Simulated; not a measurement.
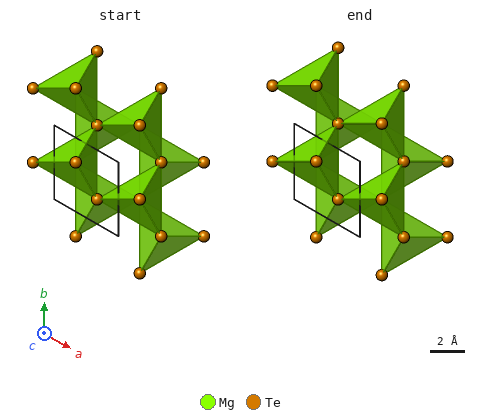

The structure of a crystal of MgTe (set up in P6_3mc) before (left) and after (right) a relaxation, at one scale.

Style: polyhedral. Shown: the cell of the calculation, repeated 2 × 2 × 1 with one cell outlined, along the c axis.

Case: the second end member.

Level of theory: DFT PBEsol, scalar-relativistic, plane waves, PAW.

Input
```yaml
crystal:
  lattice:
    - [4.4548418146, 0.0, 0.0]
    - [-2.2274209073, 3.8580061812, 0.0]
    - [0.0, 0.0, 7.306709091]
  atoms:
    - { symbol: Mg, position: [0.3333333333, 0.6666666667, 0.000288333] }
    - { symbol: Mg, position: [0.6666666667, 0.3333333333, 0.500288333] }
    - { symbol: Te, position: [0.3333333333, 0.6666666667, 0.374711667] }
    - { symbol: Te, position: [0.6666666667, 0.3333333333, 0.874711667] }
basis:
  ecutwfc: 420
kpoints:
  mp_grid: { grid: [6, 6, 4] }
hamiltonian:
  xc: pbesol
scf:
  occupations: { method: gaussian, width: 0.02 }
output:
  forces: true
  stress: true
  eigenvalues: true
  write_density: true
  write_potential: true
  elf: true
  volumetric_format: npy
relax:
  adjacent_minimum: "off"
  f_tol: 0.005
  max_steps: 80
  cell: { stress_tol: 0.05 }
```

Command:
```bash
dft run input.yaml --threads 2 --pin off --max-ram 5120MiB --backend cpu --events-out ev --progress --plain --runs-dir out
```

Summarise the run.

Over 3 accepted moves (4 points after the start) the energy falls by 60.3 meV per cell of the calculation. Largest force component: 0.01 eV/Å at the start, 0.00046 eV/Å at the end. Pressure: 2.52 GPa at the start and −0.01 GPa at the end. At 1 point the geometry stayed and the basis and grid were re-selected for the new cell (energy shift of 0.7 meV per cell of the calculation at most each time). The largest moves relative to the cell, 0.009 Å, are those of Mg1, Mg2, Te3 and Te4. Mg1 goes along −c. By element the largest moves are Mg 0.009 Å, Te 0.009 Å. The volume changes by +6.4 %, with a = b 4.455 → 4.562 Å (+2.4 %), c 7.307 → 7.411 Å (+1.4 %). Among the contacts that change: Mg1–Te3 2.736 → 2.793 Å, Mg1–Te4 2.731 → 2.787 Å. The space group stays P6_3mc (No. 186). The run took 18 s on 2 threads of Arm Neoverse V2, with other jobs on the host, peak memory 0.39 GiB.
